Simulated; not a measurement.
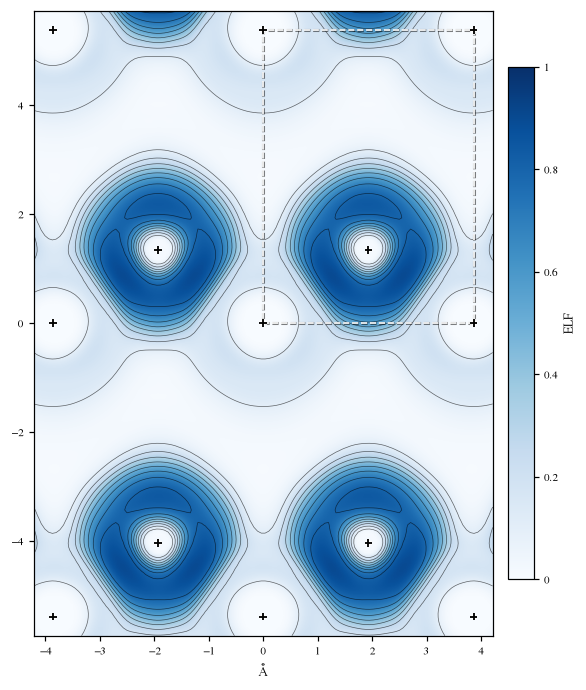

The ELF on a plane through atoms (crosses mark nuclei in the plane).

Level of theory: DFT PBE, scalar-relativistic, plane waves, PAW.

Candidates:
A. AlAs, a = 5.73 Å, b = 5.73 Å, c = 5.73 Å, α = 90.00°, β = 90.00°, γ = 90.00°. Space group F-43m; a cell that goes back to a database of computed crystals (as listed there, or changed since), not necessarily the ambient phase.
B. HfN₂, a = 5.02 Å, b = 5.02 Å, c = 3.31 Å, α = 90.00°, β = 90.00°, γ = 90.00°. Space group P4₂/mnm; a cell that goes back to a database of computed crystals (as listed there, or changed since), not necessarily the ambient phase.
C. ZnS, a = 3.86 Å, b = 3.86 Å, c = 5.39 Å, α = 90.00°, β = 90.00°, γ = 90.00°. Space group I-4m2; a structure from a database of computed crystals, not necessarily the ambient phase; changed on purpose from its base cell (uniaxial strain along c, a, b and atoms relaxed: -1.0 %).

### Which system is this?

Candidate C: ZnS on the (100) plane of the conventional cell, which holds Zn and S. Zn–S (2.36 Å): the ELF peaks at about 0.90 in the valence shell of S, 0.8 Å from its nucleus, and is about 0.55 at the midpoint.

Timing: 3 timed runs behind this (PBE cell relaxation; inputs of 2 to 6 atoms) took 2 s to 2.6 min of wall time each, on 1 to 4 threads of various Arm Neoverse and Intel Xeon processors. The hosts were shared, so the times are rough. The program was a development build.
